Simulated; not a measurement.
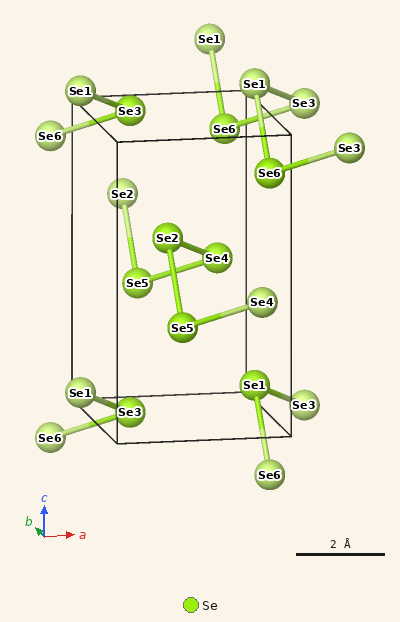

The input geometry (ball-and-stick view of the cell of the calculation, seen slightly off an axis; neighbours outside the cell are drawn fainter; atoms are numbered from 1 in the order of the input). Near neighbours in the crystal (not all of them lie inside the picture): Se has 2 Se at 2.44 Å.

## Run report: Se, geometry relaxation

- system: Se (P3₁21, 6 atoms in the cell)
- method: DFT PBE+D3(BJ), scalar-relativistic, plane waves, PAW, no spin polarisation

The structure derives from an entry of the Crystallography Open Database. It belongs to a series of runs on one base structure; here: 0 of 6 Se sites taken by S, cell and atoms relaxed. Figures and captions count atoms from 1; the log counts them from 0 in places.

**The program's output**
```
Engine: dft, x86_64-unknown-linux-gnu
Pseudopotentials: kind: paw
Pseudopotential: Se, paw, valence charge 16, recommended cutoff 420 eV (normal), Se.paw
Functional definition: PBE
  parameter kappa = 0.804
  parameter beta = 0.06672455060314922
  exchange = pbe_x(kappa = kappa, mu = beta*pi^2/3)
  correlation = pbe_c(beta = beta)
Crystal: 6 atoms, lattice volume = 146.842 Å³
Basis set: ecut = 420 eV, 2855 PW (Γ), exchange–correlation on 60×72×96 points (8 copies of the dense FFT grid, shifted against one another)
Bands: 58, of which v1, the nominal top of the filled ones, is band 48 counted from 1 (47 counted from 0)
Symmetry: 4 space group operations
Space group: P3121 (ITA 152), of the structure as read, at distance tolerance 5.3e-5 Å
k-points: 130 of 384 (time reversal used)
Non-local potential: Se, projectors of the file, l = 0: 2, l = 1: 2, l = 2: 3, l = 3: 1
PAW form: soft (Blöchl's): semilocal exchange-correlation on the pseudo side does not see the compensation charge
PAW one-centre angular grid: Se, 590 points (default); XC on 64 Gauss nodes
Initial density: superposition of atomic densities (neutral atoms: chi_scale 0, normalization atom), corrected by the library's trained network
Initial wavefunctions: pseudopotential atomic-orbital guess
Functional: x = pbe(κ = 0.804, μ = 0.2195149727645171), c = pbe(β = 0.06672455060314922)
SCF iter   1: F=—  HF=-32816.437188 eV  |F-HF|=—  |Δ(HF+E_count)|=         —  Δρ=1.93e-3  dr2=3.75e-3  ethr=1.77e-3  ⟨swp⟩=6.5  Hψ=28189  notcnv=0  defer=1
preconditioner: auto → Resta (q_TF=auto, 2.542 Å⁻¹)  ε∞=4.1  [insulator: Δε(μ)=0.594 eV  Ē_g=10.403 eV  σ=0.010 eV  W_gap=1.00  n_scr=38 (ndim 8)  ℏωp=18.4 eV  f_vac=0.044  D(μ)=0.00/eV (n_scr^D=0)  ε∞_Penn≈4.1]
SCF iter   2: F=—  HF=-32816.437559 eV  |F-HF|=—  |Δ(HF+E_count)|=   3.71e-4  Δρ=1.09e-3  dr2=1.28e-3  ethr=3.90e-6  ⟨swp⟩=2.3  Hψ=11732  notcnv=0  defer=493
SCF iter   3: F=—  HF=-32816.438261 eV  |F-HF|=—  |Δ(HF+E_count)|=   7.02e-4  Δρ=1.51e-4  dr2=3.02e-5  ethr=1.33e-6  ⟨swp⟩=2.0  Hψ=10194  notcnv=0  defer=493
SCF iter   4: F=—  HF=-32816.438106 eV  |F-HF|=—  |Δ(HF+E_count)|=   1.55e-4  Δρ=7.68e-5  dr2=5.62e-6  ethr=3.15e-8  ⟨swp⟩=2.0  Hψ=13287  notcnv=0  defer=493
SCF iter   5: F=—  HF=-32816.438115 eV  |F-HF|=—  |Δ(HF+E_count)|=   9.12e-6  Δρ=1.58e-5  dr2=5.86e-7  ethr=5.85e-9  ⟨swp⟩=2.0  Hψ=9387  notcnv=0  defer=493
SCF iter   6: F=-32816.438115 eV  HF=-32816.438115 eV  |F-HF|=2.52e-8  |Δ(HF+E_count)|=   3.43e-7  Δρ=4.92e-6  dr2=4.52e-8  ethr=1.04e-10  ⟨swp⟩=12.2  Hψ=54509  notcnv=0
SCF 1 converged in 6 iterations: F = -32816.438115 eV  dr2 = 4.52e-8
  Residual-converged pass: ⟨swp⟩=1.0  Hψ=8060  notcnv=0  max |occ|·‖R‖ = 7.1e-9 eV (tolerance 1.0e-8 eV)  dr2=4.52e-8  dr2_onsite=9.14e-9  max |Δocc| = 0.0e0
  greatest PAW one-centre occupation: 1.000 electrons in one spin orbital (limit 2), on the Se atom at site 1 (counted from 0), in its partial waves of l = 2
relax step   1: F+E_penalty+E_count = -32816.43811518 eV  Δ(F+E_penalty+E_count) = +0.000e0 eV  max|allowed force component| = 4.596e-3 eV/Å  Δτ_max = 0.0000 Å  P = +0.007 GPa  Ω = 146.842 Å³  (6 SCF iters, dr2 threshold 1.00e-7 eV, accepted)
Initial density: handed on by an earlier stage of this run
Initial wavefunctions: pseudopotential atomic-orbital guess (no wavefunctions were taken with the density)
iter 1 solved again at ethr=1.03e-7 eV; its pass at ethr=3.10e-3 eV (dr2=9.89e-5 eV) is discarded
SCF iter   1: F=—  HF=-32816.438269 eV  |F-HF|=—  |Δ(HF+E_count)|=         —  Δρ=4.88e-6  dr2=4.39e-8  ethr=1.03e-7  ⟨swp⟩=3.1  Hψ=46312  notcnv=0
preconditioner: auto → Resta (q_TF=auto, 2.542 Å⁻¹)  ε∞=4.1  [insulator: Δε(μ)=0.598 eV  Ē_g=10.397 eV  σ=0.010 eV  W_gap=1.00  n_scr=38 (ndim 8)  ℏωp=18.4 eV  f_vac=0.041  D(μ)=0.00/eV (n_scr^D=0)  ε∞_Penn≈4.1]
SCF iter   2: F=—  HF=-32816.438115 eV  |F-HF|=—  |Δ(HF+E_count)|=   1.54e-4  Δρ=3.09e-6  dr2=1.71e-8  ethr=4.58e-11  ⟨swp⟩=2.1  Hψ=13615  notcnv=0
SCF iter   3: F=—  HF=-32816.438115 eV  |F-HF|=—  |Δ(HF+E_count)|=   2.04e-8  Δρ=9.52e-7  dr2=1.64e-9  ethr=1.78e-11  ⟨swp⟩=2.0  Hψ=9880  notcnv=0
SCF iter   4: F=-32816.438115 eV  HF=-32816.438115 eV  |F-HF|=2.62e-10  |Δ(HF+E_count)|=   2.14e-9  Δρ=3.51e-7  dr2=1.84e-10  ethr=1.00e-12  ⟨swp⟩=6.0  Hψ=39319  notcnv=0
SCF 2 converged in 4 iterations: F = -32816.438115 eV  dr2 = 1.84e-10
relax step   2: F+E_penalty+E_count = -32816.43811519 eV  Δ(F+E_penalty+E_count) = -1.653e-8 eV  max|allowed force component| = 4.613e-3 eV/Å  Δτ_max = 0.0000 Å  P = +0.007 GPa  Ω = 146.842 Å³  stress off target by 3.38e-2 GPa  SCF on the basis re-selected at this cell (its energy is not comparable with the rows above)  (4 SCF iters)
```

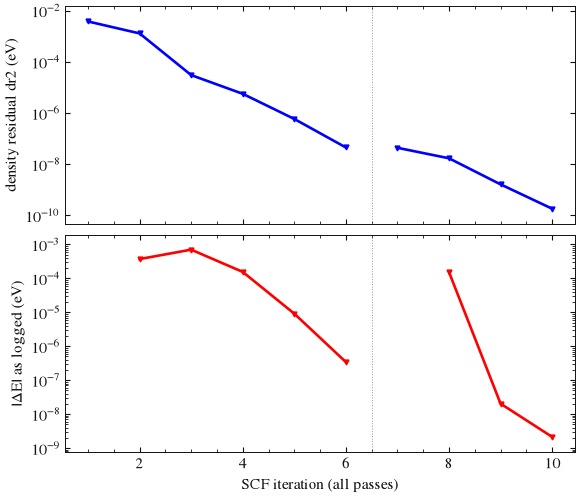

Convergence of the self-consistent field: density residual dr2 and size of the energy change against the SCF iteration. The dotted lines part the SCF passes of the relaxation: geometry steps, rejected trials and re-solves on a re-selected basis. The passes take 6 and 4 iterations.

```
basis re-selected at this cell: Δ(F+E_penalty+E_count) = -1.653e-8 eV, ΔP = -0.000 GPa vs the last step (what re-selecting the basis moved, of the pressure what is left beyond the Pulay correction that the steps carried, after the strain that the cell walked since its last selection, with what the two solves' SCF thresholds leave and, on support functions, any second-order correction that the steps lacked; it is no measure of the basis error at this ecutwfc). This SCF's stress stands 3.38e-2 GPa from its target on what of the cell is left free (relax.cell.stress_tol is 1.50e-1 GPa) and its largest allowed force component is 4.61e-3 eV/Å (relax.f_tol is 1.50e-2 eV/Å): within both
SCF converged after 4 iterations
Free energy (F): -32816.438115 eV
Harris-Foulkes:  -32816.438115 eV  (|F-HF|=2.62e-10)
Internal energy: -32816.438115 eV  (E = F + TS)
E sigma→0 (E₀):  -32816.438115 eV
Fermi energy:    8.736893 eV
--- Per-component energies (eV) ---
  E_band       = -2321.781147
  E_kinetic    = 703.179594
  E_local      = -14380.844041  (includes V_loc(G=0)·N_el)
  E_nonlocal   = -3565.790913
  E_hartree    = 7101.156398
  E_xc         = -622.403659
  E_vxc        = -585.143079  (∫ρ·V_xc dr)
  E_paw        = -11472.159074  (= ΣΔE_a)
  E_vpaw       = 1304.507724  (= ΣTr[D̂ρ^β])
  E_aug_tail   = -0.003598  (compensation charges beyond the density's cutoff)
  E_ewald      = -10577.433026
  E_disp       = -2.139796  (pairwise vdW)
  E_smearing   = -0.000000  (= −TS)
  E_closure    = 0.000000  (closes the sum)
  Σ components = -32816.438115   (vs F -32816.438115, Δ=0.00e0)
--- Forces (eV/Å), atoms counted from 1 ---
  atom   1  Se    -0.00426701     0.00061188    -0.00086382
  atom   2  Se    -0.00426701     0.00061188    -0.00086382
  atom   3  Se     0.00266353    -0.00461337    -0.00000000
  atom   4  Se     0.00266353    -0.00461337    -0.00000000
  atom   5  Se     0.00160361     0.00400128     0.00086382
  atom   6  Se     0.00160361     0.00400128     0.00086382
  max |Σ_I F_I| component: 4.20e-7 eV/Å
--- Stress (GPa, compression-positive) ---
       -0.004252       0.004549       0.000805
        0.004549      -0.009505       0.000465
        0.000805       0.000465       0.033755
  P = ⅓ Tr σ = 0.0067 GPa (0.067 kbar)
--- Band table (eV; the first three rows and the last of 130) ---
  k-point 0: bands = ["-40.0037", "-40.0037", "-40.0033", "-40.0028", "-39.9761", "-39.9761", "-39.9720", "-39.9720", "-39.9719", "-39.9718", "-39.9345", "-39.9343", "-39.8130", "-39.8123", "-39.8083", "-39.8082", "-39.8080", "-39.8079", "-39.7696", "-39.7689", "-39.7688", "-39.7687", "-39.7672", "-39.7661", "-39.7403", "-39.7367", "-39.7196", "-39.7195", "-39.7191", "-39.7171", "-7.5721", "-6.6528", "-4.2372", "-3.5311", "-3.5311", "-3.3543", "2.9197", "3.4453", "4.6049", "4.7449", "4.8560", "4.9412", "4.9413", "6.5194", "6.5196", "6.9251", "7.4134", "7.8539", "9.8552", "9.8553", "9.8630", "10.1106", "10.4383", "12.6396", "12.8687", "14.8138", "14.8138", "15.3071"]
  k-point 1: bands = ["-40.0037", "-40.0037", "-40.0033", "-40.0029", "-39.9761", "-39.9761", "-39.9720", "-39.9720", "-39.9720", "-39.9718", "-39.9345", "-39.9343", "-39.8129", "-39.8124", "-39.8083", "-39.8082", "-39.8080", "-39.8079", "-39.7695", "-39.7689", "-39.7689", "-39.7687", "-39.7671", "-39.7662", "-39.7401", "-39.7370", "-39.7195", "-39.7194", "-39.7192", "-39.7172", "-7.5261", "-6.7405", "-4.1523", "-3.5524", "-3.5204", "-3.3673", "2.9202", "3.5117", "4.3405", "4.4818", "4.7275", "4.9801", "5.2395", "6.6035", "6.8352", "6.9481", "7.4298", "7.8472", "9.7337", "9.8406", "9.8679", "10.1054", "10.4369", "12.3676", "12.9804", "14.7346", "14.7621", "15.6367"]
  k-point 2: bands = ["-40.0036", "-40.0035", "-40.0034", "-40.0031", "-39.9761", "-39.9761", "-39.9720", "-39.9720", "-39.9719", "-39.9718", "-39.9345", "-39.9343", "-39.8128", "-39.8125", "-39.8082", "-39.8082", "-39.8081", "-39.8080", "-39.7694", "-39.7691", "-39.7688", "-39.7687", "-39.7669", "-39.7663", "-39.7395", "-39.7377", "-39.7194", "-39.7192", "-39.7189", "-39.7176", "-7.3929", "-6.9502", "-3.9592", "-3.6248", "-3.4903", "-3.4018", "2.9939", "3.7004", "3.7309", "4.3531", "4.4930", "4.8451", "5.9144", "6.7493", "6.9927", "7.1729", "7.4753", "7.6734", "9.7196", "9.8520", "9.8663", "10.0856", "10.5097", "11.6840", "13.3061", "14.3838", "14.7498", "15.6679"]
  k-point 129: bands = ["-40.0176", "-40.0176", "-39.9815", "-39.9815", "-39.9813", "-39.9813", "-39.9770", "-39.9770", "-39.9520", "-39.9520", "-39.9519", "-39.9519", "-39.8118", "-39.8118", "-39.8115", "-39.8115", "-39.8054", "-39.8054", "-39.7708", "-39.7708", "-39.7672", "-39.7672", "-39.7667", "-39.7667", "-39.7321", "-39.7321", "-39.7309", "-39.7309", "-39.7128", "-39.7128", "-5.9027", "-5.9027", "-5.6021", "-5.6021", "-2.7789", "-2.7789", "2.0691", "2.0691", "4.0335", "4.0335", "4.1649", "4.1649", "5.9857", "5.9857", "6.4673", "6.4673", "8.3109", "8.3109", "9.7180", "9.7180", "10.8953", "10.8953", "11.3442", "11.3442", "14.4376", "14.4376", "15.7918", "15.7918"]
--- Relaxed structure (1 steps of the walk, 1 accepted, 1 SCFs on fresh bases) ---
  F+E_penalty+E_count = -32816.43811519 eV   max|allowed force component| = 4.613e-3 eV/Å   (the final SCF, on the basis selected at the relaxed cell)
  cell:  # Å, volume = 146.8421 Å³
    - [-2.0331207195021683, 3.521468384098748, 0.0]
    - [0.0, 0.0, 5.1274762877]
    - [6.099362158502169, 3.5214683840962437, 0.0]
  atoms:
    - { symbol: Se, position: [0.8762165370000001, 0.3333333333166667, 0.12378346300000007] }
    - { symbol: Se, position: [0.37621653700000013, 0.3333333333166667, 0.6237834630000001] }
    - { symbol: Se, position: [0.24756692610000006, 0.6666666666666667, 6.938893903907228e-18] }
    - { symbol: Se, position: [0.7475669261000002, 0.6666666666666667, 0.5000000000000001] }
    - { symbol: Se, position: [0.37621653700000013, 1.6666658793814314e-11, 0.37621653700000013] }
    - { symbol: Se, position: [0.8762165370000006, 1.6666658793814314e-11, 0.8762165370000002] }
```

**Trajectory as extended XYZ (Å, eV, eV/Å), 2 frames, from step=1 to step=2**
```
6
Lattice="-2.0331 3.5215 0.0000 0.0000 0.0000 5.1275 6.0994 3.5215 0.0000" Properties=species:S:1:pos:R:3:forces:R:3 step=1 energy=-32816.43811 pressure_GPa=0.01
Se   -1.0265    3.5215    1.7092   -0.0042   0.0006  -0.0009
Se    3.0398    3.5215    1.7092   -0.0042   0.0006  -0.0009
Se   -0.5033    0.8718    3.4183    0.0027  -0.0046   0.0000
Se    1.5298    4.3933    3.4183    0.0027  -0.0046   0.0000
Se    1.5298    2.6497    0.0000    0.0016   0.0040   0.0009
Se    3.5629    6.1711    0.0000    0.0016   0.0040   0.0009
6
Lattice="-2.0331 3.5215 0.0000 0.0000 0.0000 5.1275 6.0994 3.5215 0.0000" Properties=species:S:1:pos:R:3:forces:R:3 step=2 energy=-32816.43811 pressure_GPa=0.01
Se   -1.0265    3.5215    1.7092   -0.0043   0.0006  -0.0009
Se    3.0398    3.5215    1.7092   -0.0043   0.0006  -0.0009
Se   -0.5033    0.8718    3.4183    0.0027  -0.0046   0.0000
Se    1.5298    4.3933    3.4183    0.0027  -0.0046   0.0000
Se    1.5298    2.6497    0.0000    0.0016   0.0040   0.0009
Se    3.5629    6.1711    0.0000    0.0016   0.0040   0.0009
```

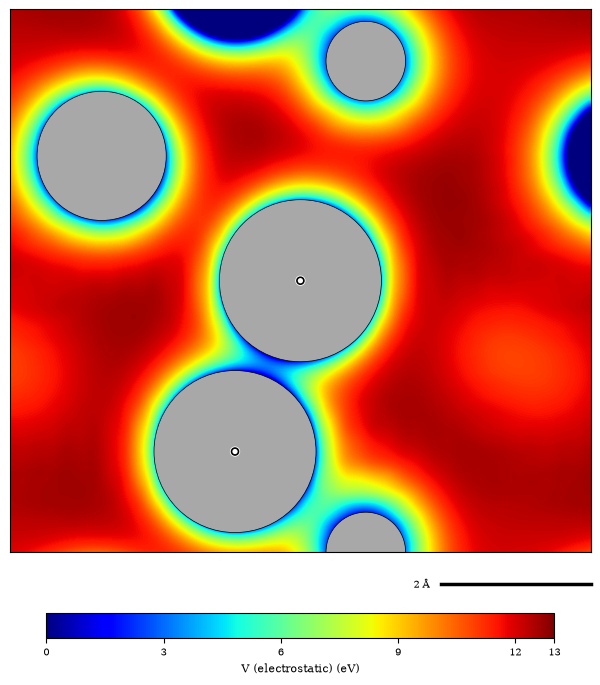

Electrostatic potential energy of an electron on the (110) plane of the calculation cell. Circles mark the nuclei in the plane (Se). Grey discs, where drawn, cover atomic cores. Atoms in the plane: Se. Outside the cores the potential energy rises away from the atoms and is highest about 2.2 Å from the nearest atoms; outside the discs it spans about 12 eV, and its zero is arbitrary. In a PAW calculation such maps are meaningful between the atoms, not at the nuclei.

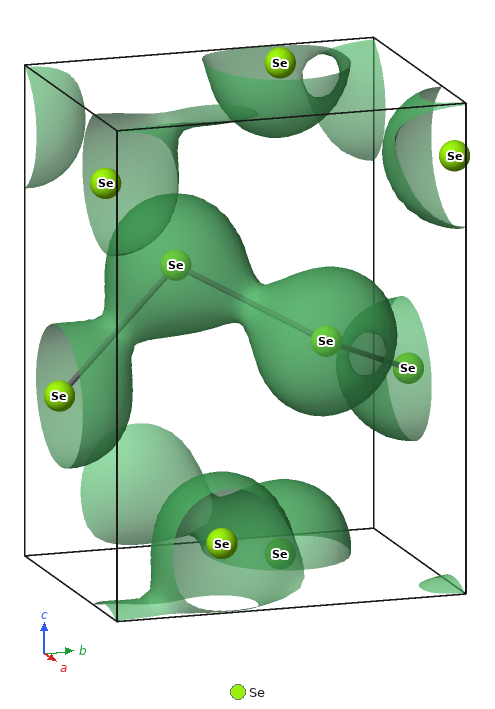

Isosurface of the valence electron density at 0.5 e/Å³ (green), seen slightly off an axis. Sticks mark near contacts. The outline is the calculation cell. At this value the density is joined into chains; it holds about 80 % of the electrons treated as valence. On the grid the lowest density along these lines, outside the cores, is 0.58 e/Å³ (Se–Se, 2.44 Å).

This output came from the following input.

**Input file**
```yaml
crystal:
  lattice:
    - [-2.0331207195, 3.5214683841, 0.0]
    - [0.0, 0.0, 5.1274762877]
    - [6.0993621585, 3.5214683841, 0.0]
  atoms:
    - { symbol: Se, position: [0.876216537, 0.3333333333, 0.123783463] }
    - { symbol: Se, position: [0.376216537, 0.3333333333, 0.623783463] }
    - { symbol: Se, position: [0.2475669261, 0.6666666667, 0.0] }
    - { symbol: Se, position: [0.7475669261, 0.6666666667, 0.5] }
    - { symbol: Se, position: [0.376216537, 0.0, 0.376216537] }
    - { symbol: Se, position: [0.876216537, 0.0, 0.876216537] }
basis:
  ecutwfc: 420
kpoints:
  mp_grid: { grid: [8, 8, 6] }
hamiltonian:
  xc: pbe
  dispersion: d3bj
scf:
  occupations: { method: gaussian, width: 0.01 }
output:
  forces: true
  stress: true
  eigenvalues: true
  write_density: true
  write_potential: true
  elf: true
  volumetric_format: npy
relax:
  adjacent_minimum: "off"
  f_tol: 0.015
  max_steps: 60
  cell: { stress_tol: 0.15 }
```

Run as:
```bash
dft run input.yaml --threads 1 --pin off --max-ram 2560MiB --backend cpu --events-out ev --progress --plain --runs-dir out
```

**Summary**

| quantity | value |
| --- | --- |
| outcome | converged |
| space group (tolerance 0.01 Å) | P3₁21 (152) |
| electrons treated | 96 |
| free energy | −32816.4381 eV |
| Fermi energy | 8.737 eV |
| gap on the k-point mesh | 0.60 eV |
| pressure | 0.01 GPa |
| final volume | 146.84 Å³ |
| largest force (length of the vector) at the end | 0.005 eV/Å |
| final cell | a = 4.066 Å, b = 5.127 Å, c = 7.043 Å, α = 90.00°, β = 90.00°, γ = 90.00° |
| hardware | 1 thread of AMD EPYC (Zen 3), 192 GiB of memory available, shared host |
| wall time | 3.2 min |
| peak memory | 0.97 GiB |
